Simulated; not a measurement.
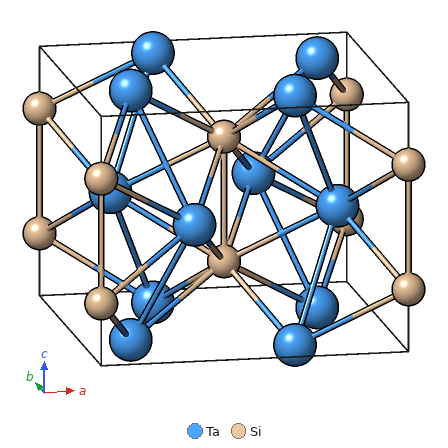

System: Ta₂Si, space group I4/mcm (No. 140). The picture shows the conventional cell.

Starting cell:
```cif
data_structure
_symmetry_space_group_name_H-M 'P 1'
_symmetry_Int_Tables_number 1
_cell_length_a 5.0435
_cell_length_b 5.0435
_cell_length_c 5.0435
_cell_angle_alpha 104.499
_cell_angle_beta 104.499
_cell_angle_gamma 119.951
_cell_volume 96.24
loop_
_atom_site_label
_atom_site_type_symbol
_atom_site_fract_x
_atom_site_fract_y
_atom_site_fract_z
_atom_site_occupancy
Ta1 Ta 0.66359 0.83641 0.50000 1
Ta2 Ta 0.83641 0.33641 0.17281 1
Ta3 Ta 0.33641 0.16359 0.50000 1
Ta4 Ta 0.16359 0.66359 0.82719 1
Si1 Si 0.25000 0.25000 0.00000 1
Si2 Si 0.75000 0.75000 0.00000 1
```

How it was computed, with an electronic-structure code: volume and cell lengths of one structure relaxed by several density functionals; plane waves with PAW datasets, Γ-centred k mesh. All runs: no spin polarisation.

```json
{"setting": "occupations", "value": "Gaussian"}
{"setting": "smearing width", "value": "0.1 eV"}
```

The space group named is that of the starting cell.

What does the calculation give for the volume by functional? The cases: PBE+D3(BJ); LDA; PBE.

LDA gives 15.497 Å³/atom, PBE+D3(BJ) 15.779 Å³/atom and PBE 16.242 Å³/atom.

```tsv
functional	volume (Å³/atom)
PBE+D3(BJ)	15.779
LDA	15.497
PBE	16.242
```

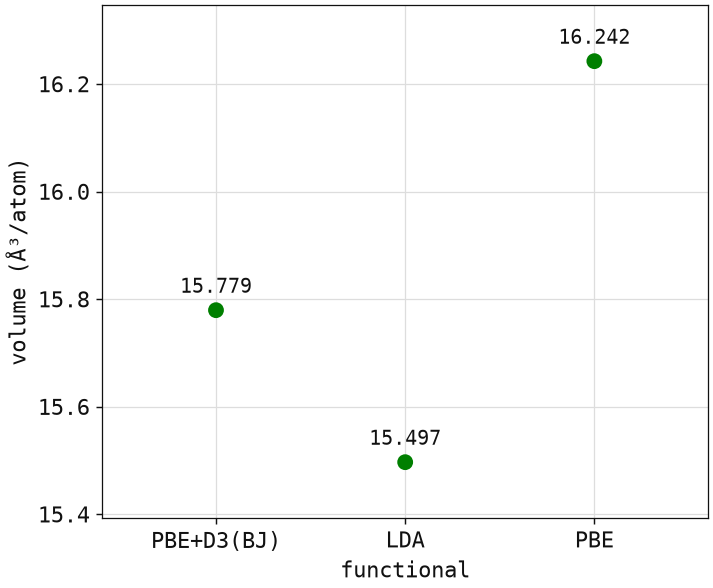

Wall-clock times with 6 atoms in the input, where recorded: PBE cell relaxation, 77 s on 2 threads of Arm Neoverse V1; PBE+D3(BJ) cell relaxation, 2 min on one thread of Intel Xeon Platinum 8375C (Ice Lake); LDA cell relaxation, 2.4 min on one thread of Intel Xeon Platinum 8375C (Ice Lake). This isn't a like-for-like benchmark. The hosts were shared with other jobs. The program was a development build.
